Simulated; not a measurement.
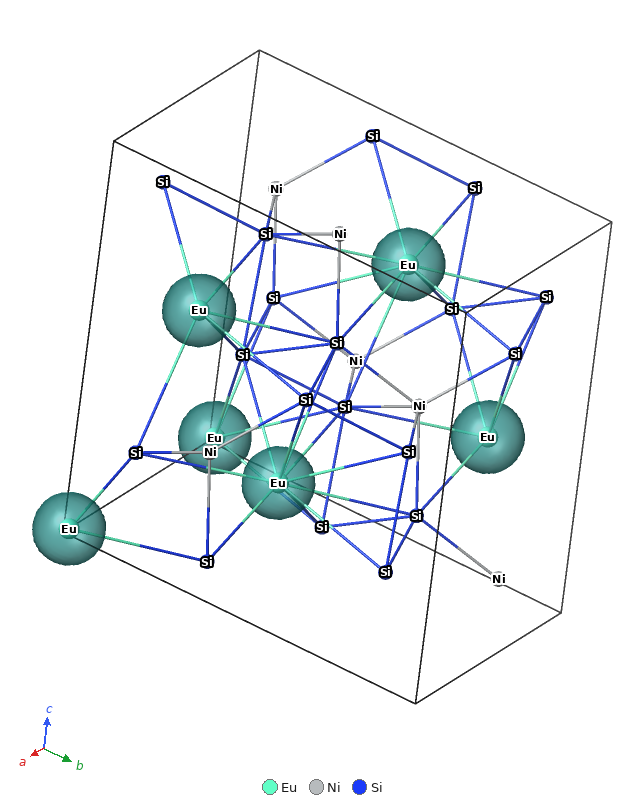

Figure 1: EuSi$_{3}$Ni. Isosurface of the magnetisation density (up minus down) at +0.6 e/Å³ (teal), seen slightly off an axis. Sticks mark near contacts.

Space group I4mm; a cell that goes back to a database of computed crystals (as listed there, or changed since), not necessarily the ambient phase; no Hubbard U on the f states and no spin–orbit coupling; spin-polarised.

All numbers below come from DFT PBE, scalar-relativistic, plane waves, PAW.

Core electrons are frozen (PAW), and the valence fields are smoothed inside the atomic spheres.

Where is the spin, and how is it ordered?

The largest spin moments sit on Eu: +6.6 μB (×5) in one cell of 25 atoms: parallel moments (a ferromagnetic arrangement) in this solution. The cell of the calculation (25 atoms) carries 33.2 μB of net spin moment.

The PBE single point behind this (25 atoms in its input) took 75 s (wall time) on 8 threads of Arm Neoverse V2, with a peak memory of 3.4 GiB. The host was shared, so the time is rough. The program was a development build.
